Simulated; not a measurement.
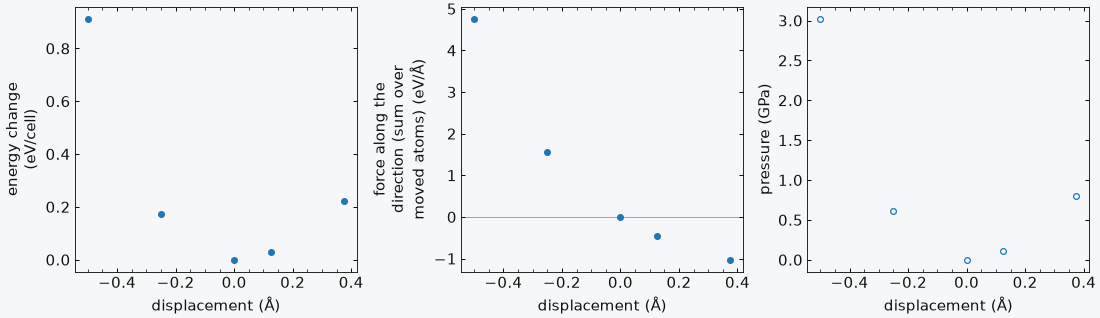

The plot gives the computed energy change, force along the direction (sum over moved atoms) and pressure against displacement for CdHgTe₂, space group R3m (No. 160).

Starting cell:
```yaml
crystal:
  lattice:
    - [2.29951, 1.32762, 7.49501]
    - [-2.29951, 1.32762, 7.49501]
    - [0.00000, -2.65524, 7.49501]
  atoms:
    - { symbol: Cd, position: [0.99974, 0.99974, 0.99974] }
    - { symbol: Hg, position: [0.49996, 0.49996, 0.49996] }
    - { symbol: Te, position: [0.12489, 0.12489, 0.12489] }
    - { symbol: Te, position: [0.62541, 0.62541, 0.62541] }
```

How it was computed, with an electronic-structure code: all atoms of one element of a crystal moved along a line, all else fixed, by plane-wave density functional theory with PAW datasets, free energies less that of the undisturbed cell, pressure positive in compression; scalar-relativistic. Level: PBEsol, no spin polarisation.

```
       setting                              value
   wave cutoff                             420 eV
        k mesh                           12×12×12
   occupations                           Gaussian
smearing width                            0.15 eV
       k shift             (0, 0, 0) (mesh steps)
         start                            relaxed
 moved element                                 Cd
     direction  (0, 1, 0) (Cartesian unit vector)
```

### Is the starting structure at a minimum along this coordinate?

Yes: the energy rises on both sides of the starting structure, which is therefore a minimum along this path.

### Read off the course of the force along the direction (sum over moved atoms).

It falls from 4.76 eV/Å at displacement −0.500 Å to −1.03 eV/Å at 0.375 Å, and changes sign near 0.00 Å.

### What does the pressure do across the range?

It goes from 3.023 GPa at displacement −0.500 Å to 0.797 GPa at 0.375 Å, not monotonically, with a low of 0.001 GPa at 0.000 Å.

Run times: 5 of the runs behind this (PBEsol single point; inputs of 4 atoms) took 25 to 64 s of wall time each (median 64 s), on one thread of AMD EPYC 9R45 (Zen 5). Launch command: `dft run input.yaml --threads 1 --pin off --max-ram 2560MiB --backend cpu --events-out ev --progress --plain --runs-dir out`. The hosts were shared with other jobs. The program was a development build.
